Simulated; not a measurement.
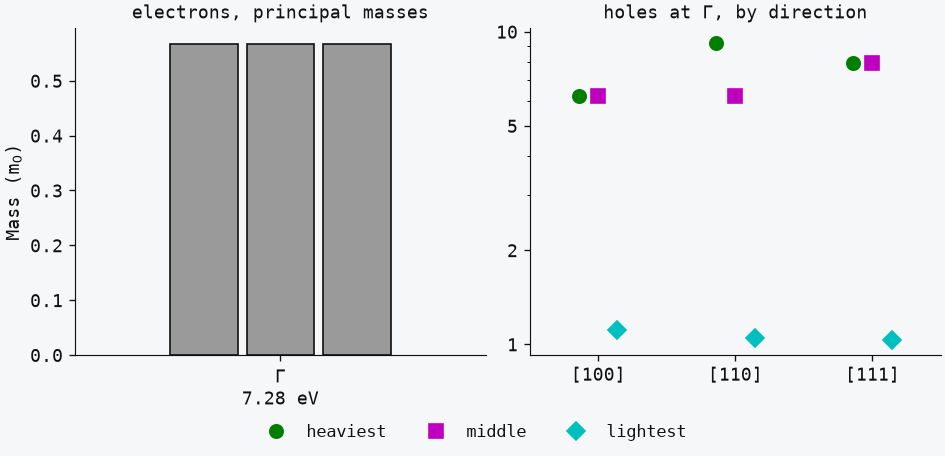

Effective masses at the band extrema of rocksalt NaF, space group Fm-3m (No. 225), 2 atoms in the primitive cell, in a cell relaxed beforehand (cubic a = 4.594 Å), in units of the free-electron mass, from finite differences of the levels. Left, the three principal masses of each conduction valley, with its energy above the valence top; right, the masses of the bands that meet at the valence top.

Computed with an electronic-structure code: r2SCAN, built-in PAW set, no spin polarisation, no spin-orbit coupling, 8×8×8 k mesh, 500 eV cutoff.

What are the masses of the lowest valley?

Answer. It lies at Γ, 7.28 eV above the valence top, and is isotropic with m* = 0.567.

How do the hole masses depend on direction?

Answer. Along [100] 6.22, 6.22 and 1.11; along [110] 9.18, 6.22 and 1.05; along [111] 7.92, 7.92 and 1.03.

The PAW data sets were made with another functional. LDA, GGA and most meta-GGA functionals understate gaps. Without spin-orbit coupling the bands that meet at the top aren't the heavy and light holes of experiment. An understated gap makes light masses too light.

A run of the calculation behind this (2 atoms in its input, 2 SCF iterations) took 1.1 s of wall time on one thread of Intel Xeon 6975P-C (Granite Rapids), with a peak memory of 0.31 GiB. The host was shared, so the time is rough. The program was a development build.
